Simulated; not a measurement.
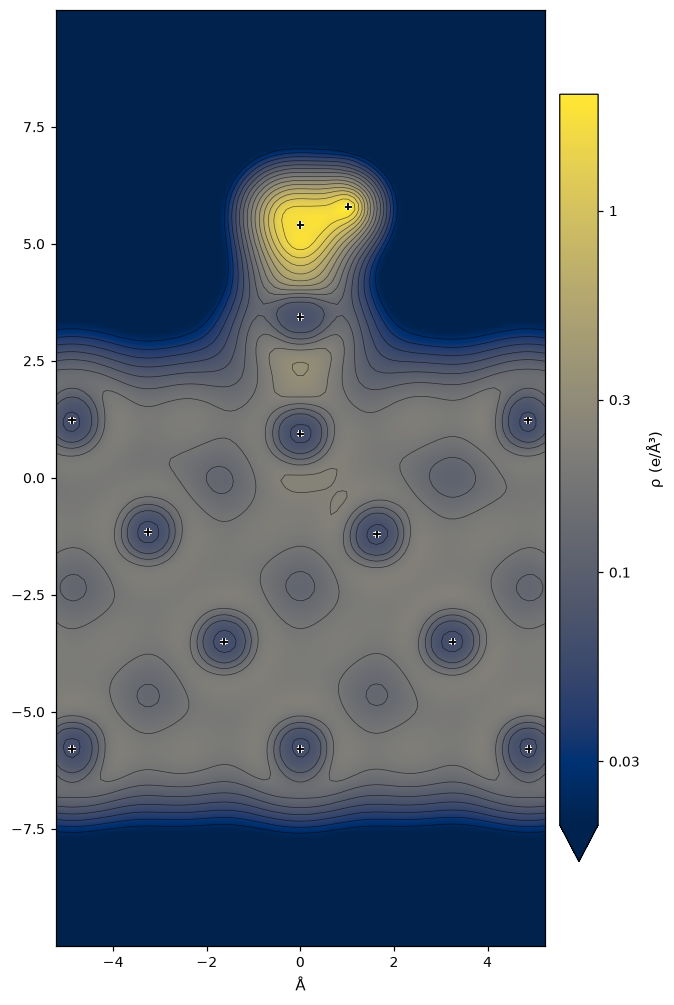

The valence charge density (pseudo) on a plane through atoms (crosses mark nuclei in the plane).

Level of theory: DFT PBE+D3(BJ), scalar-relativistic, plane waves, PAW.

Candidates:
A. Mo$_{4}$CSe$_{8}$SO (slab), a = 6.57 Å, b = 6.57 Å, c = 21.34 Å, α = 90.00°, β = 90.00°, γ = 120.00°. Computed without spin polarisation.
B. Al$_{17}$H$_{3}$C (slab), a = 5.63 Å, b = 5.63 Å, c = 28.23 Å, α = 90.00°, β = 90.00°, γ = 120.00°. 

Q: Which system is this?

A: Candidate B: Al$_{17}$H$_{3}$C on the (110) plane of the calculation cell, a cut from vacuum to vacuum, which holds Al, C and H. C–H (1.10 Å): ρ at the midpoint is about 1.9 e/Å³. Al–C (1.98 Å): ρ at the midpoint is about 0.68 e/Å³.

Of two timed runs behind this (inputs of 15 to 21 atoms), the shorter took 14 s of wall time and the longer 27 s, on 4 threads of Intel Xeon 6975P-C (Granite Rapids). The hosts were shared, so the times are rough. The program was a development build.
